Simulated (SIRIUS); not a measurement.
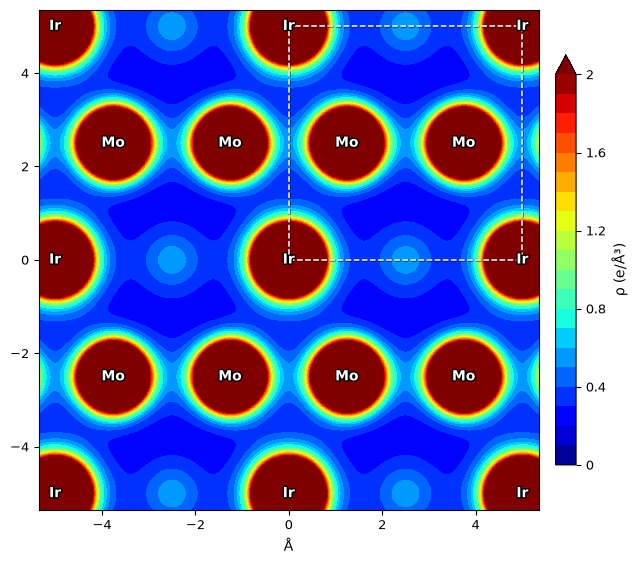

Figure. Mo₃Ir. Electron density on the (100) plane of the conventional cell.

Space group Pm-3n; a structure from a database of computed crystals, not necessarily the ambient phase.

Level of theory: Kohn-Sham DFT of a periodic cell, PBEsol, all-electron FP-LAPW in SIRIUS 7.12.0.

The calculation treats all electrons.

```yaml
crystal:
  lattice:
    - [5.00278, 0.00000, 0.00000]
    - [0.00000, 5.00278, 0.00000]
    - [0.00000, 0.00000, 5.00278]
  atoms:
    - { symbol: Ir, position: [0.00000, 0.00000, 0.00000] }
    - { symbol: Ir, position: [0.50000, 0.50000, 0.50000] }
    - { symbol: Mo, position: [0.00000, 0.50000, 0.75000] }
    - { symbol: Mo, position: [0.00000, 0.50000, 0.25000] }
    - { symbol: Mo, position: [0.75000, 0.00000, 0.50000] }
    - { symbol: Mo, position: [0.25000, 0.00000, 0.50000] }
    - { symbol: Mo, position: [0.50000, 0.75000, 0.00000] }
    - { symbol: Mo, position: [0.50000, 0.25000, 0.00000] }
```

> What does the map show?

- The plane passes through Ir and Mo nuclei.
- Mo–Mo (2.50 Å): ρ is about 0.56 e/Å³ halfway.
- Mo–Ir (2.80 Å): ρ is about 0.37 e/Å³ halfway.
- Between the atoms the lowest density in this plane is 0.25 e/Å³.

The PBEsol single point behind this (8 atoms in its input) needed 16 min of wall time on one thread of Arm Neoverse V2. The host was shared with other jobs, which can slow a run.
